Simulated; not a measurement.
Input file:

```
crystal:
  lattice:
    - [0.0, 2.2202179461, 2.2202179461]
    - [2.2202179461, 0.0, 2.2202179461]
    - [2.2202179461, 2.2202179461, 0.0]
  atoms:
    - { symbol: Ta, position: [0.0, 0.0, 0.0] }
    - { symbol: C, position: [0.5, 0.5, 0.5] }
basis:
  ecutwfc: 420
kpoints:
  mp_grid: { grid: [16, 16, 16] }
hamiltonian:
  xc: pbesol
scf:
  occupations: { method: fermi_dirac, width: 0.15 }
output:
  forces: true
  stress: true
  eigenvalues: true
  write_density: true
  write_potential: true
  elf: true
  volumetric_format: npy
relax:
  adjacent_minimum: "off"
  f_tol: 0.001
  max_steps: 60
  cell: { stress_tol: 0.02, p_target: 3.0 }
```

Launched as:

```sh
dft run input.yaml --threads 1 --pin off --max-ram 3072MiB --backend cpu --events-out ev --progress --plain --runs-dir out
```

Below, planes, directions and counts refer to the conventional cell (a = 4.43 Å, b = 4.43 Å, c = 4.43 Å, α = 90.00°, β = 90.00°, γ = 90.00°).

The fields are those of the relaxed geometry.

Space group Fm-3m; computed pressure about 3 GPa in this cell; computed without spin polarisation.

Computed with DFT PBEsol, scalar-relativistic, plane waves, PAW.

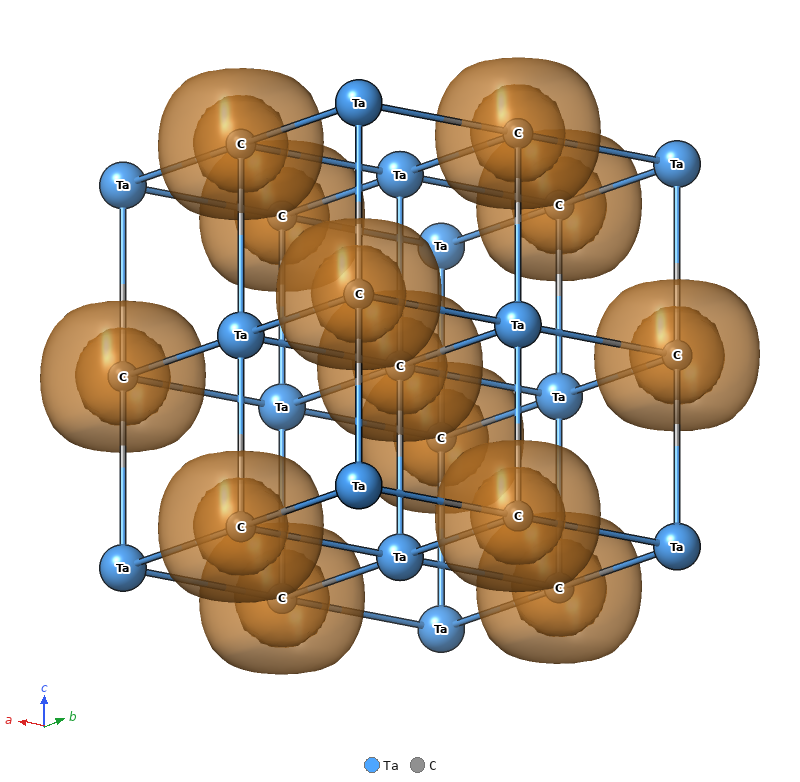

TaC. Isosurface of the ELF at 0.7 (orange), seen at an oblique angle. Core shells and regions of very low density are left out. Sticks mark near contacts.

In a PAW calculation such maps are meaningful between the atoms, not at the nuclei.

Question: Identify the bonds, lone pairs and shells in this picture.

Answer: The surface consists of four regions wrapped around C (the valence shell of each), counted in one cell of 8 atoms. Any copies at cell faces, edges or corners count once.

Values along some short contacts:
Ta–C (2.21 Å): the ELF peaks at about 0.75 in the valence shell of C, 0.7 Å from its nucleus, and is about 0.25 at the midpoint.

Question: Metal or insulator at this level of theory?

Answer: It is metallic or semimetallic at this level of theory: no gap opens.

Time and hardware: the PBEsol cell relaxation behind this (2 atoms in its input) took 8.7 s on one thread of AMD EPYC 9R45 (Zen 5), with a peak memory of 0.41 GiB. The host was shared, and the program was a development build.
